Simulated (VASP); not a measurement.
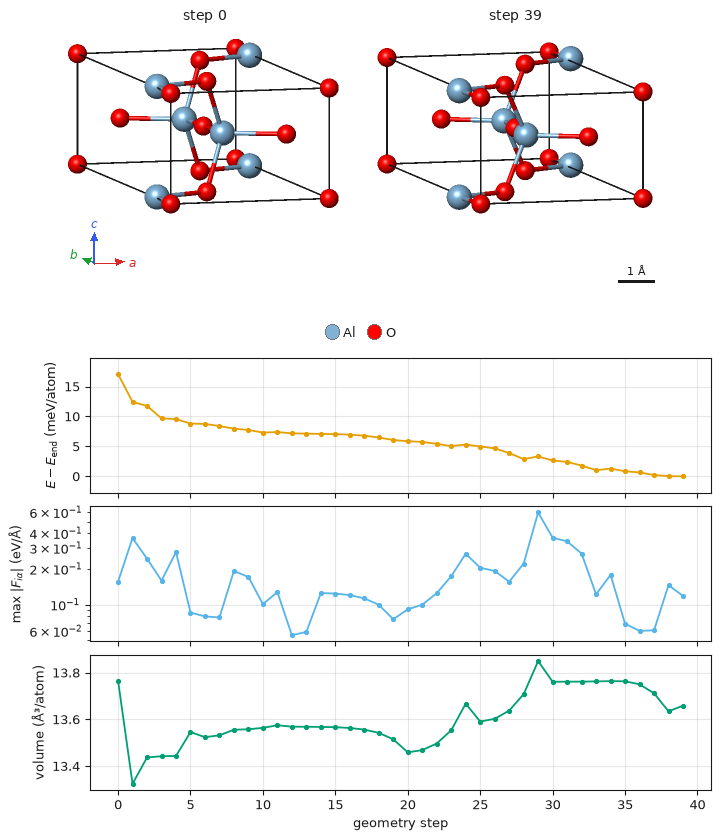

First and last geometry of a relaxation of a crystal of Al2O3 (set up in Pnnm), with the history of the run. A ball-and-stick model of the cell of the calculation, seen slightly off an axis.

The run lets cell and atoms move.

All numbers below come from Kohn-Sham DFT of a periodic cell, PBEsol, VASP PAW PBE potentials, recommended (VASP 6.6.1).

Input
```
  ALGO = Normal
  EDIFF = 1E-6
  EDIFFG = -0.005
  ENCUT = 600
  GGA = PS
  IBRION = 2
  ISIF = 3
  ISMEAR = -1
  LASPH = T
  LCHARG = F
  LREAL = F
  LWAVE = F
  NELM = 80
  NSW = 40
  PREC = Accurate
  SIGMA = 0.05
```

Run as
```bash
cat potpaw_PBE.64/Al/POTCAR potpaw_PBE.64/O/POTCAR > POTCAR
mpirun -np 1 vasp_std > vasp.out
```

Read the history and describe the run.

The relaxation stopped without meeting its thresholds, so the last structure isn't shown to be converged. The largest moves relative to the cell, 0.37 Å, are those of O atoms. By element the largest moves are O 0.37 Å, Al 0.23 Å. The drawn cell changes as follows: a 4.614 → 4.725 Å (+2.4 %), b 9.563 → 9.615 Å (+0.5 %), c 3.120 → 3.006 Å (−3.6 %); the volume changes by −0.8 %. Some distances before and after: Al–O 1.823 → 1.800 Å. Among the angles between lasting bonds that change: O–Al–O 117.7° → 113.2°, Al–O–Al 117.7° → 113.2°, Al–O–Al 118.6° → 123.0°. The space group stays Pnnm (No. 58). Over 39 geometry steps the energy falls by 17.1 meV per atom. Largest force component: 0.16 eV/Å at the start, 0.12 eV/Å at the end. Pressure: −2.60 GPa at the start and 0.59 GPa at the end.

| step | E − E(0), meV/atom | largest force component, eV/Å | pressure, GPa | volume, Å³/atom |
| --- | --- | --- | --- | --- |
| 0 | 0.00 | 0.1565 | -2.60 | 13.766 |
| 1 | -4.63 | 0.3647 | 1.96 | 13.324 |
| 2 | -5.31 | 0.2444 | 0.72 | 13.437 |
| 3 | -7.39 | 0.1597 | 0.91 | 13.442 |
| 4 | -7.50 | 0.2774 | 0.95 | 13.444 |
| 5 | -8.25 | 0.0860 | -0.37 | 13.546 |
| 6 | -8.32 | 0.0797 | -0.09 | 13.524 |
| 7 | -8.67 | 0.0782 | -0.10 | 13.532 |
| 8 | -9.11 | 0.1928 | -0.09 | 13.556 |
| 9 | -9.32 | 0.1712 | -0.09 | 13.558 |
| 10 | -9.75 | 0.1013 | -0.05 | 13.564 |
| 12 | -9.88 | 0.0554 | -0.01 | 13.569 |
| 13 | -9.94 | 0.0591 | -0.04 | 13.569 |
| 15 | -10.01 | 0.1242 | -0.08 | 13.567 |
| 16 | -10.11 | 0.1205 | -0.03 | 13.563 |
| 18 | -10.58 | 0.0999 | 0.25 | 13.542 |
| 19 | -11.00 | 0.0754 | 0.59 | 13.515 |
| 21 | -11.32 | 0.1000 | 1.15 | 13.469 |
| 22 | -11.64 | 0.1252 | 0.87 | 13.497 |
| 24 | -11.76 | 0.2689 | -0.79 | 13.667 |
| 25 | -12.08 | 0.2050 | -0.04 | 13.591 |
| 27 | -13.18 | 0.1564 | -0.32 | 13.638 |
| 28 | -14.18 | 0.2222 | -0.80 | 13.708 |
| 30 | -14.42 | 0.3671 | -1.21 | 13.761 |
| 31 | -14.65 | 0.3420 | -1.14 | 13.761 |
| 33 | -16.03 | 0.1225 | -0.67 | 13.763 |
| 34 | -15.78 | 0.1786 | -0.17 | 13.764 |
| 36 | -16.41 | 0.0603 | -0.32 | 13.750 |
| 37 | -16.85 | 0.0609 | 0.07 | 13.712 |
| 39 | -17.07 | 0.1187 | 0.59 | 13.659 |

Time and hardware: the PBEsol cell relaxation behind this (10 atoms in its input) lasted 25 min of wall time on one MPI rank of Intel Xeon 6975P-C (Granite Rapids). The host was shared with other jobs.
